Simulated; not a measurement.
# Band-structure calculation, with input and output: WN$_{2}$ (part 1 of 3)

The run: band-structure calculation of WN$_{2}$ (slab, 15 atoms in the cell). Method and program: DFT PBEsol, spin-orbit coupling, plane waves, PAW.

The structure derives from an entry of the Crystallography Open Database. It belongs to a series of runs on one base structure; here: bands of the relaxed slab with spin-orbit coupling. Figures and captions count atoms from 1; the log counts them from 0 in places.

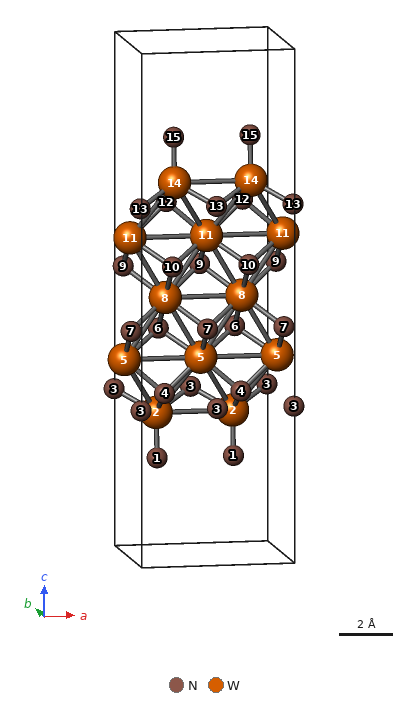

Figure 1. The structure as given in the input (ball-and-stick view of the 2 × 1 repeat of the cell, with the vacuum cut short, seen slightly off an axis; atoms are numbered from 1 in the order of the input). An atom can appear more than once, as a periodic image.

### Input
```yaml
crystal:
  lattice:
    - [2.9919865448, 0.0, 0.0]
    - [0.0, 5.4371901715, 0.0]
    - [0.0, 0.0, 27.444471986]
  atoms:
    - { symbol: "N", position: [0.5, -0.1475758018, 0.2627656311] }
    - { symbol: W, position: [0.5, 0.8871592725, 0.3261206036] }
    - { symbol: "N", position: [0.0, 1.0296313374, 0.3570595203] }
    - { symbol: "N", position: [0.5, 0.5782835204, 0.3628478628] }
    - { symbol: W, position: [0.0, 0.6513233429, 0.4102983283] }
    - { symbol: "N", position: [0.5, 0.8082989798, 0.4483170902] }
    - { symbol: "N", position: [0.0, 0.3999262462, 0.4581995792] }
    - { symbol: W, position: [0.5, 0.5458773931, 0.5000105774] }
    - { symbol: "N", position: [0.0, 0.6917765369, 0.541818407] }
    - { symbol: "N", position: [0.5, 0.2833166287, 0.5516923984] }
    - { symbol: W, position: [0.0, 0.4402753931, 0.589700049] }
    - { symbol: "N", position: [0.5, 0.5132489859, 0.6371595569] }
    - { symbol: "N", position: [0.0, 0.0619179071, 0.6429175454] }
    - { symbol: W, position: [0.5, 0.2043329993, 0.6738676963] }
    - { symbol: "N", position: [0.5, 1.2389820591, 0.7372251542] }
basis:
  ecutwfc: 420
kpoints:
  mp_grid: { grid: [12, 7, 1] }
  band_path:
    path: [[0.5, 0, 0], [0, 0, 0], [0, 0.5, 0], [0.5, 0.5, 0], [0, 0, 0]]
    npoints: 12
hamiltonian:
  xc: pbesol
scf:
  occupations: { method: gaussian, width: 0.05 }
  n_extra_bands: 72
output:
  forces: true
  eigenvalues: true
  populations: true
  fatbands: true
  write_density: true
  write_potential: true
  elf: true
  volumetric_format: npy
magnetization:
  noncollinear: true
  spin_orbit: true
efield:
  axis: 3
  dipole_correction: true
  ramp_width: 0.04
```

Hardware: 4 threads of Arm Neoverse V1, 24 GiB of memory available, shared host.

Command:
```bash
dft run input.yaml --threads 4 --pin off --max-ram 9216MiB --backend cpu --events-out ev --progress --plain --runs-dir out
```

### What the program printed
```
scf.n_extra_bands = 72 over 120 filled bands (N_el = 120.0): the run solves 192 bands
Engine: dft, aarch64-unknown-linux-gnu
Pseudopotentials: kind: paw_fr
Pseudopotential: N, paw_fr, valence charge 5, recommended cutoff 420 eV (normal), N.paw#standard-fr
Pseudopotential: W, paw_fr, valence charge 14, recommended cutoff 420 eV (normal), W.paw#standard-fr
Functional definition: PBEsol
  exchange = pbesol_x
  correlation = pbesol_c
non-collinear run that drives no moment, with spin-orbit: no starting moment large enough to seed its density (crystal.atoms[].spin), no starting occupations that ask for one, no magnetisation constraint and no magnetic field, so the semilocal B_xc is pinned to zero
Crystal: 15 atoms, lattice volume = 446.467 Å³
Basis set: ecut = 420 eV, 8645 PW (Γ), exchange–correlation on 40×80×384 points (8 copies of the dense FFT grid, shifted against one another)
Bands: 192, of which v1, the nominal top of the filled ones, is band 120 counted from 1 (119 counted from 0)
Symmetry: 2 space group operations + 2 with time reversal
Space group: Pm (ITA 6), of the structure as read, at distance tolerance 7.6e-5 Å
k-points: 28 of 84 (time reversal used)
Projection manifold: j_resolved (fully-relativistic pseudo-atomic orbitals)
Non-local potential: N, projectors of the file, l = 0: 2, l = 1: 4, l = 2: 2
Non-local potential: W, projectors of the file, l = 0: 3, l = 1: 4, l = 2: 4, l = 3: 2
PAW form: soft (Blöchl's): semilocal exchange-correlation on the pseudo side does not see the compensation charge
PAW frozen core: N, regenerated for the run's functional, and the local potential with it (the file was generated under x = pbe(κ = 0.804, μ = 0.2195149727645171), c = pbe(β = 0.06672455060314922))
PAW frozen core: W, regenerated for the run's functional, and the local potential with it (the file was generated under x = pbe(κ = 0.804, μ = 0.2195149727645171), c = pbe(β = 0.06672455060314922))
PAW one-centre angular grid: N, 110 points (default); XC on 64 Gauss nodes
PAW one-centre angular grid: W, 590 points (default); XC on 64 Gauss nodes
Initial density: superposition of atomic densities (neutral atoms: chi_scale 0, normalization atom)
Initial wavefunctions: pseudopotential atomic-orbital guess
Functional: x = pbesol(κ = 0.804, μ = 0.12345679012345678), c = pbesol(β = 0.046)
SCF iter   1: F=—  HF=-55203.815681 eV  |F-HF|=—  |Δ(HF+E_count)|=         —  Δρ=1.27e-1  dr2=1.16e2  dr2_m=0.00e0 (ungated)  ethr=3.10e-3  |M|=0.00e0 ∫|m|=0.00e0 μB  |m|>n=0.0e0 m-floor=0.0e0 τ_xc=0.0e0  β_m=0.30  p=-0.000 e·Å  D=-6.10e-9 V/Å  ΔV_dip=0.00 eV  dr2_dipole=2.91e-7  V_vac-E_F(+/−)=7.99/7.99 eV  ⟨swp⟩=8.2  Hψ=30199  notcnv=0  defer=879
efield: sawtooth ramp at fractional position 0.9800 (placed from the atoms, in the widest stretch of the axis that holds none; the zero of the levels goes with the place), width 0.0400; the density the first Hamiltonian is built on has a dipole p = -0.000 e·Å; the dipole correction subtracts the counter field D = -6.10e-9 V/Å, which shifts the + side's vacuum level by +0.00 eV against the − side's; the planar-averaged density in the ramp window peaks in size at 2.5e-6 e/Å³
preconditioner: auto → Resta (q_TF=auto, 2.192 Å⁻¹)  ε∞=2.4  [insulator: Δε(μ)=2.049 eV  Ē_g=13.332 eV  σ=0.050 eV  W_gap=1.00  n_scr=62 (ndim 8)  ℏωp=15.7 eV  f_vac=0.500  D(μ)=0.00/eV (n_scr^D=0)  ε∞_Penn≈2.4  vacuum switching on, ρ_ref=1.3e-2 e/Å³]
spin=Noncollinear: Resta preconditioning applied to the charge; magnetization (m_x, m_y, m_z) channels mix plain (no charge-response kernel on spin).
SCF iter   2: F=—  HF=-55203.032039 eV  |F-HF|=—  |Δ(HF+E_count)|=   7.84e-1  Δρ=1.34e-1  dr2=8.15e2  dr2_m=0.00e0 (ungated)  ethr=3.10e-3  |M|=0.00e0 ∫|m|=0.00e0 μB  |m|>n=0.0e0 m-floor=0.0e0 τ_xc=0.0e0  β_m=0.24  p=-0.000 e·Å  D=-7.45e-5 V/Å  ΔV_dip=0.00 eV  dr2_dipole=1.77e-4  V_vac-E_F(+/−)=11.16/11.16 eV  ⟨swp⟩=4.0  Hψ=11512  notcnv=0  defer=1870  recentre
preconditioner: auto → LDOS  [insulator: Δε(μ)=0.056 eV  Ē_g=12.781 eV  σ=0.050 eV  W_gap=0.55  n_scr=62 (ndim 8)  ℏωp=15.7 eV  f_vac=0.505  D(μ)=5.46/eV (n_scr^D=30)  ε∞_Penn≈2.5  β→1.0]
spin=Noncollinear: LDOS preconditioning applied to the charge; magnetization (m_x, m_y, m_z) channels mix plain (no charge-response kernel on spin).
SCF iter   3: F=—  HF=-55191.425867 eV  |F-HF|=—  |Δ(HF+E_count)|=    1.16e1  Δρ=8.26e-2  dr2=6.23e1  dr2_m=0.00e0 (ungated)  ethr=3.10e-3  |M|=0.00e0 ∫|m|=0.00e0 μB  |m|>n=0.0e0 m-floor=0.0e0 τ_xc=0.0e0  β_m=0.58  p=0.000 e·Å  D=1.71e-4 V/Å  ΔV_dip=-0.00 eV  dr2_dipole=1.39e-6  V_vac-E_F(+/−)=7.71/7.71 eV  ⟨swp⟩=3.1  Hψ=9250  notcnv=0  defer=1812
SCF iter   4: F=—  HF=-55185.747075 eV  |F-HF|=—  |Δ(HF+E_count)|=    5.68e0  Δρ=4.04e-2  dr2=3.20e1  dr2_m=0.00e0 (ungated)  ethr=3.10e-3  |M|=0.00e0 ∫|m|=0.00e0 μB  |m|>n=0.0e0 m-floor=0.0e0 τ_xc=0.0e0  β_m=0.41  p=0.001 e·Å  D=2.39e-4 V/Å  ΔV_dip=-0.01 eV  dr2_dipole=4.73e-4  V_vac-E_F(+/−)=7.56/7.57 eV  ⟨swp⟩=3.6  Hψ=10428  notcnv=0  defer=1838
SCF iter   5: F=—  HF=-55183.281406 eV  |F-HF|=—  |Δ(HF+E_count)|=    2.47e0  Δρ=1.68e-2  dr2=8.65e-1  dr2_m=0.00e0 (ungated)  ethr=3.10e-3  |M|=0.00e0 ∫|m|=0.00e0 μB  |m|>n=0.0e0 m-floor=0.0e0 τ_xc=0.0e0  β_m=0.59  p=0.001 e·Å  D=2.55e-4 V/Å  ΔV_dip=-0.01 eV  dr2_dipole=4.01e-5  V_vac-E_F(+/−)=7.83/7.84 eV  ⟨swp⟩=2.6  Hψ=7496  notcnv=0  defer=1808
SCF iter   6: F=—  HF=-55183.171817 eV  |F-HF|=—  |Δ(HF+E_count)|=   1.10e-1  Δρ=5.40e-3  dr2=1.96e-1  dr2_m=0.00e0 (ungated)  ethr=7.20e-4  |M|=0.00e0 ∫|m|=0.00e0 μB  |m|>n=0.0e0 m-floor=0.0e0 τ_xc=0.0e0  β_m=0.56  p=-0.000 e·Å  D=-1.56e-4 V/Å  ΔV_dip=0.00 eV  dr2_dipole=4.60e-5  V_vac-E_F(+/−)=8.27/8.26 eV  ⟨swp⟩=2.1  Hψ=6700  notcnv=0  defer=1808
SCF iter   7: F=—  HF=-55183.154784 eV  |F-HF|=—  |Δ(HF+E_count)|=   1.70e-2  Δρ=2.74e-3  dr2=1.67e-1  dr2_m=0.00e0 (ungated)  ethr=1.63e-4  |M|=0.00e0 ∫|m|=0.00e0 μB  |m|>n=0.0e0 m-floor=0.0e0 τ_xc=0.0e0  β_m=0.50  p=-0.000 e·Å  D=-9.45e-7 V/Å  ΔV_dip=0.00 eV  dr2_dipole=1.28e-6  V_vac-E_F(+/−)=8.29/8.29 eV  ⟨swp⟩=2.5  Hψ=7001  notcnv=0  defer=1806
SCF iter   8: F=—  HF=-55183.147254 eV  |F-HF|=—  |Δ(HF+E_count)|=   7.53e-3  Δρ=1.25e-3  dr2=3.10e-2  dr2_m=0.00e0 (ungated)  ethr=1.39e-4  |M|=0.00e0 ∫|m|=0.00e0 μB  |m|>n=0.0e0 m-floor=0.0e0 τ_xc=0.0e0  β_m=0.60  p=-0.000 e·Å  D=-2.10e-5 V/Å  ΔV_dip=0.00 eV  dr2_dipole=1.50e-7  V_vac-E_F(+/−)=8.23/8.23 eV  ⟨swp⟩=1.2  Hψ=3579  notcnv=0  defer=1806
SCF iter   9: F=—  HF=-55183.145812 eV  |F-HF|=—  |Δ(HF+E_count)|=   1.44e-3  Δρ=2.88e-4  dr2=6.23e-4  dr2_m=0.00e0 (ungated)  ethr=2.59e-5  |M|=0.00e0 ∫|m|=0.00e0 μB  |m|>n=0.0e0 m-floor=0.0e0 τ_xc=0.0e0  β_m=0.69  p=-0.000 e·Å  D=-1.72e-5 V/Å  ΔV_dip=0.00 eV  dr2_dipole=4.77e-9  V_vac-E_F(+/−)=8.18/8.18 eV  ⟨swp⟩=2.0  Hψ=4893  notcnv=0  defer=1806
SCF iter  10: F=—  HF=-55183.145945 eV  |F-HF|=—  |Δ(HF+E_count)|=   1.33e-4  Δρ=9.32e-5  dr2=1.18e-4  dr2_m=0.00e0 (ungated)  ethr=5.19e-7  |M|=0.00e0 ∫|m|=0.00e0 μB  |m|>n=0.0e0 m-floor=0.0e0 τ_xc=0.0e0  β_m=0.68  p=0.000 e·Å  D=4.25e-6 V/Å  ΔV_dip=-0.00 eV  dr2_dipole=3.46e-7  V_vac-E_F(+/−)=8.17/8.17 eV  ⟨swp⟩=2.2  Hψ=6642  notcnv=0  defer=1806
SCF iter  11: F=—  HF=-55183.145949 eV  |F-HF|=—  |Δ(HF+E_count)|=   4.02e-6  Δρ=4.23e-5  dr2=1.95e-5  dr2_m=0.00e0 (ungated)  ethr=9.85e-8  |M|=0.00e0 ∫|m|=0.00e0 μB  |m|>n=0.0e0 m-floor=0.0e0 τ_xc=0.0e0  β_m=0.67  p=-0.000 e·Å  D=-7.91e-6 V/Å  ΔV_dip=0.00 eV  dr2_dipole=1.37e-9  V_vac-E_F(+/−)=8.18/8.18 eV  ⟨swp⟩=2.4  Hψ=5682  notcnv=0  defer=1806
SCF iter  12: F=—  HF=-55183.145951 eV  |F-HF|=—  |Δ(HF+E_count)|=   2.01e-6  Δρ=2.24e-5  dr2=7.88e-6  dr2_m=0.00e0 (ungated)  ethr=1.62e-8  |M|=0.00e0 ∫|m|=0.00e0 μB  |m|>n=0.0e0 m-floor=0.0e0 τ_xc=0.0e0  β_m=0.64  p=-0.000 e·Å  D=-2.05e-6 V/Å  ΔV_dip=0.00 eV  dr2_dipole=5.55e-8  V_vac-E_F(+/−)=8.18/8.18 eV  ⟨swp⟩=1.7  Hψ=5849  notcnv=0  defer=1806
SCF iter  13: F=—  HF=-55183.145951 eV  |F-HF|=—  |Δ(HF+E_count)|=   1.32e-7  Δρ=1.10e-5  dr2=1.97e-6  dr2_m=0.00e0 (ungated)  ethr=6.57e-9  |M|=0.00e0 ∫|m|=0.00e0 μB  |m|>n=0.0e0 m-floor=0.0e0 τ_xc=0.0e0  β_m=0.66  p=-0.000 e·Å  D=-7.76e-6 V/Å  ΔV_dip=0.00 eV  dr2_dipole=2.68e-10  V_vac-E_F(+/−)=8.18/8.18 eV  ⟨swp⟩=2.0  Hψ=4287  notcnv=0  defer=1806
SCF iter  14: F=-55183.145951 eV  HF=-55183.145951 eV  |F-HF|=4.97e-8  |Δ(HF+E_count)|=   7.62e-8  Δρ=3.82e-6  dr2=8.76e-8  dr2_m=0.00e0 (ungated)  ethr=8.33e-11  |M|=0.00e0 ∫|m|=0.00e0 μB  |m|>n=0.0e0 m-floor=0.0e0 τ_xc=0.0e0  p=-0.000 e·Å  D=-4.42e-6 V/Å  ΔV_dip=0.00 eV  dr2_dipole=1.18e-8  V_vac-E_F(+/−)=8.18/8.18 eV  ⟨swp⟩=28.7  Hψ=62402  notcnv=0
SCF 1 converged in 14 iterations: F = -55183.145951 eV  dr2 = 8.76e-8
  greatest PAW one-centre occupation: 1.000 electrons in one spin orbital (limit 2), on the W atom at site 4 (counted from 0), in its partial waves of l = 0
```

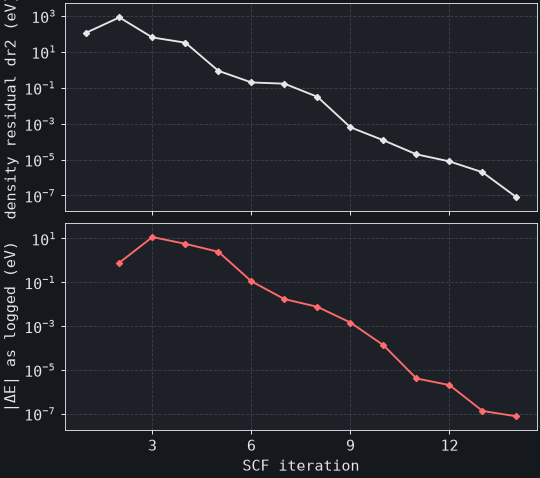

Figure 2. Convergence of the self-consistent field: density residual dr2 and size of the energy change against the SCF iteration. The residual comes down, with one marked jump up, by a factor of about 7, at step 2.

```
NSCF: frozen V_eff on 49 k-points
efield: sawtooth ramp at fractional position 0.9800 (kept from the solve that this one continues, or follows in the run), width 0.0400; the density the first Hamiltonian is built on has a dipole p = -0.000 e·Å; the dipole correction subtracts the counter field D = -4.42e-6 V/Å, which shifts the + side's vacuum level by +0.00 eV against the − side's; the planar-averaged density in the ramp window peaks in size at 2.3e-6 e/Å³
WARN: The output density's exchange-correlation potential varies sharply where the density is thin. Do not read a vacuum level from v_tot or v_xc, or from such a field of the output density. On a cell that repeats whose density bears no net charge and no dipole along the vacuum's axis use v_es (v_loc + v_h of the components); under efield.dipole_correction with no amplitude use v_es + v_field, which holds any external_charges[].barrier, or the levels of the report's work_function block, which leave it out; under a non-zero efield.amplitude the vacuum is tilted and has no level; on a cell that repeats and bears such a dipole with no correction it is tilted too, and efield.dipole_correction with no amplitude gives each side of its ramp a level where efield: is served; in a cell that repeats whose density bears a net charge (total_charge, or a fill off its count) it is curved and has none; of a slab under crystal.periodic whose density bears no net charge use v_es, which has a level on each side, short of where the two are joined; of another it falls or rises all the way out and has none; of a slab beside external_charges read slab_vacuum_level instead, which it has where they leave it neutral. The grid or the basis barely resolves most such structure, and the values can differ between equally converged runs; as a rule a tighter scf.convergence.dr2_threshold does not remove it. Where the density itself ripples (under the LDA too) a higher basis.ecutwfc lessens it. The files hold the spikes' plane waves up to the density's cutoff. Files: v_tot_of_output_density and the like, and their columns of v_z.tsv (output.write_potential); v_xc_of_output_density and the like, and their columns of v_comp_z.tsv (output.write_potential_components). Measured: with its Gaussian average of σ = 0.25 Å subtracted twice, the exchange-correlation potential is over 0.1 eV at 1578 of the grid points where the equally averaged density (valence and model cores) is under 1e-3 e/Å³, and 0.779 eV at the most among them, at an averaged density of 7.9e-4 e/Å³. The input density's (outcome.potential() and, of a run that writes arrays, v_tot and v_xc) is over 0.1 eV, so measured, at 1636 points of its own thin density, 0.778 eV at the most. See output.write_potential in the manual, Limitations
SCF converged after 14 iterations
Magnetization: |M| = 0.0000 μB,  M = (+0.0000, +0.0000, +0.0000) μB
Absolute magnetization: 0.0000 μB (∫|m|)
  site 0: m = (+0.0000, +0.0000, +0.0000) μB, |m| = 0.0000 μB  (R = 0.72 Å)
  site 1: m = (+0.0000, +0.0000, +0.0000) μB, |m| = 0.0000 μB  (R = 0.72 Å)
  site 2: m = (+0.0000, +0.0000, +0.0000) μB, |m| = 0.0000 μB  (R = 0.78 Å)
  site 3: m = (+0.0000, +0.0000, +0.0000) μB, |m| = 0.0000 μB  (R = 0.81 Å)
  site 4: m = (+0.0000, +0.0000, +0.0000) μB, |m| = 0.0000 μB  (R = 0.78 Å)
  site 5: m = (+0.0000, +0.0000, +0.0000) μB, |m| = 0.0000 μB  (R = 0.83 Å)
  site 6: m = (+0.0000, +0.0000, +0.0000) μB, |m| = 0.0000 μB  (R = 0.78 Å)
  site 7: m = (+0.0000, +0.0000, +0.0000) μB, |m| = 0.0000 μB  (R = 0.83 Å)
  site 8: m = (+0.0000, +0.0000, +0.0000) μB, |m| = 0.0000 μB  (R = 0.78 Å)
  site 9: m = (+0.0000, +0.0000, +0.0000) μB, |m| = 0.0000 μB  (R = 0.83 Å)
  site 10: m = (+0.0000, +0.0000, +0.0000) μB, |m| = 0.0000 μB  (R = 0.78 Å)
  site 11: m = (+0.0000, +0.0000, +0.0000) μB, |m| = 0.0000 μB  (R = 0.81 Å)
  site 12: m = (+0.0000, +0.0000, +0.0000) μB, |m| = 0.0000 μB  (R = 0.78 Å)
  site 13: m = (+0.0000, +0.0000, +0.0000) μB, |m| = 0.0000 μB  (R = 0.72 Å)
  site 14: m = (+0.0000, +0.0000, +0.0000) μB, |m| = 0.0000 μB  (R = 0.72 Å)
Free energy (F): -55183.145951 eV
Harris-Foulkes:  -55183.145951 eV  (|F-HF|=4.97e-8)
Internal energy: -55183.139335 eV  (E = F + TS)
E sigma→0 (E₀):  -55183.142643 eV
Entropy (-TS):   -0.006616 eV (-0.441 meV/atom)
Fermi energy:    0.155365 eV
Dipole field:    D = -0.000102 V/Å  (p = -0.000252 e·Å, saw-weighted, corrected)
Work function:   Φ+ = 8.1790 eV   Φ− = 8.1762 eV
Levels:          The Fermi level and band energies are counted from a zero that moves with the ramp; work functions are not
--- Per-component energies (eV) ---
  E_band       = -2408.619834
  E_kinetic    = 3529.107042
  E_local      = -118541.516759  (includes V_loc(G=0)·N_el)
  E_nonlocal   = 450.951139
  E_hartree    = 57449.485543
  E_xc         = -1905.061500
  E_vxc        = -1931.936492  (∫ρ·V_xc dr)
  E_paw        = -43500.635554  (= ΣΔE_a)
  E_vpaw       = -814.195662  (= ΣTr[D̂ρ^β])
  E_aug_tail   = 0.000543  (compensation charges beyond the density's cutoff)
  E_efield     = 0.000000  (sawtooth field / dipole correction)
  E_vefield    = 0.000002  (∫n·V_field dr)
  E_ewald      = 47333.116003
  E_core_change = 1.414208  (= ΣΔE_core)
  E_smearing   = -0.006616  (= −TS)
  E_closure    = 0.000000  (closes the sum)
  Σ components = -55183.145951   (vs F -55183.145951, Δ=0.00e0)
--- Forces (eV/Å), atoms counted from 1 ---
  atom   1  N      0.00000000     0.00773164     0.07096508
  atom   2  W      0.00000000    -0.01058742    -0.02073402
  atom   3  N      0.00000000    -0.02756296    -0.02587681
  atom   4  N      0.00000000     0.03079441     0.00155203
  atom   5  W      0.00000000    -0.00749758     0.01949641
  atom   6  N      0.00000000    -0.00567710    -0.00372595
  atom   7  N      0.00000000     0.00459191     0.01434700
  atom   8  W      0.00000000     0.00030162    -0.00646779
  atom   9  N      0.00000000    -0.00553551    -0.01371151
  atom  10  N      0.00000000     0.00814794     0.00076657
  atom  11  W      0.00000000     0.00512021    -0.01168013
  atom  12  N      0.00000000    -0.02994583    -0.00082101
  atom  13  N      0.00000000     0.02725432     0.02631139
  atom  14  W      0.00000000     0.01053870     0.02015801
  atom  15  N      0.00000000    -0.00764971    -0.07052519
  max |Σ_I F_I| component: 5.41e-5 eV/Å
--- Band table (eV; the first three rows and the last of 28) ---
```

The PBEsol single point with spin-orbit coupling behind this (15 atoms in its input) took 27 min of wall time on 4 threads of Arm Neoverse V1. The machine was shared with other jobs. The program was a development build.
